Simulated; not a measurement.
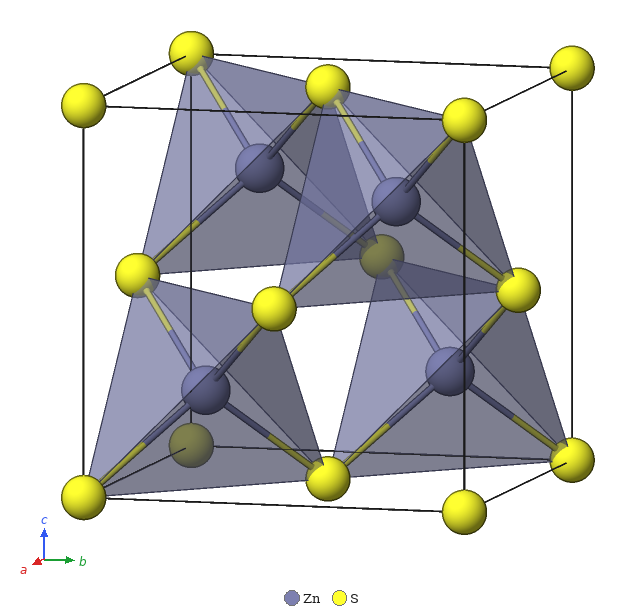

View slightly off an axis, drawn as a polyhedral model. Atoms at the boundary of the conventional unit cell (the box) are drawn once for each face, edge or corner they touch.

ZnS, zinc blende (sphalerite type), space group F-43m (No. 216), a = 5.538 Å, b = 5.538 Å, c = 5.538 Å, α = 90.00°, β = 90.00°, γ = 90.00°. The structure comes from a structure based on an entry of the Crystallography Open Database. The cell was then strained or its atoms displaced on purpose. An electronic-structure calculation with the program was run on it.

This one geometry was computed with an electronic-structure code (DFT, plane waves, PAW) at three levels of theory: PBE, r2SCAN and HSE06. It was relaxed with r2SCAN and then strained.

Which level gives the highest pressure at this volume, and what does that say about its equilibrium volume?

Answer. Highest: PBE (-3.2 GPa), which points to the largest equilibrium volume. Lowest, with the smallest volume: r2SCAN (-5.4 GPa). Levels within 0.5 GPa of each other can't be told apart.

How does the band gap change with the level of theory?

Answer. PBE: a gap of 1.80 eV, direct; r2SCAN: a gap of 2.33 eV, direct; HSE06: a gap of 2.99 eV, direct.

Collect the results in a table.

Answer.
| level | cutoff (eV) | k-mesh of the run's cell | gap (eV) | pressure (GPa) |
| --- | --- | --- | --- | --- |
| PBE | 420 | 8×8×8 | 1.80 | -3.2 |
| r2SCAN | 500 | 8×8×8 | 2.33 | -5.4 |
| HSE06 | 420 | 6×6×6 | 2.99 | -4.0 |

Gaps are taken on the k-mesh, the band path or extra points of each run.

Wall time of the runs with 2 atoms in the input: PBE single point, 0.78 s; r2SCAN single point, 1.6 s; HSE06 single point, 27 s. They ran on 4 threads of Arm Neoverse V1. Launch command: `dft run input.yaml --threads 4 --pin off --max-ram 5529MiB --backend cpu --events-out ev --progress --plain --runs-dir out`. The times give a sense of scale, and aren't a controlled comparison. The hosts were shared, and the program was a development build.
